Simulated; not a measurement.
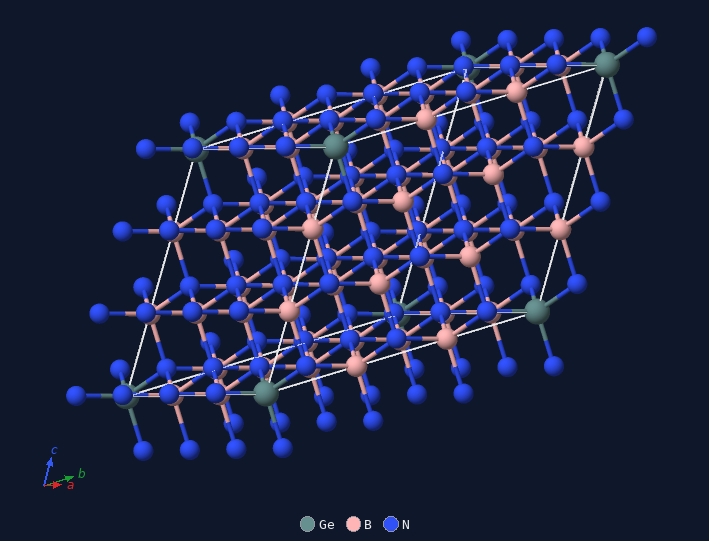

The crystal in a ball-and-stick representation, seen from a general direction. The lines enclose the simulation cell; boundary atoms appear with their images. Some neighbours outside the box are added.

The cell measures a = 7.669 Å, b = 7.669 Å, c = 7.669 Å, α = 60.00°, β = 60.00°, γ = 60.00°.

The composition is GeB₂₆N₂₇.

To which lattice type does it belong?

Answer. Face-centred cubic.

Which atoms are bonded to Ge?

Answer. Four N in a tetrahedral arrangement at about 1.6 Å.

Describe the environment of the B atoms.

Answer. Each B has four N in a tetrahedral arrangement at about 1.6 Å.

Does the bonding give isolated units, chains, sheets or a framework?

Answer. The bonds build a three-dimensional framework.

Provenance: a structure as deposited in the Crystallography Open Database, repeated into a supercell with a point defect put in. Earlier steps of the study may have refined or changed the cell and positions. It went into a calculation with the program.

At this level of theory the cell isn't at rest (compressed, at 23 GPa and force components up to 7.5 eV/Å), so its distances can differ from those at equilibrium, the more so the softer the solid.

The run behind this (54 atoms in its input) took 29 s of wall time on one thread of Intel Xeon Platinum 8488C (Sapphire Rapids). Launch command: `dft run input.yaml --threads 1 --pin off --max-ram 3072MiB --backend cpu --events-out ev --progress --plain --runs-dir out`. The host was shared, and the program was a development build.
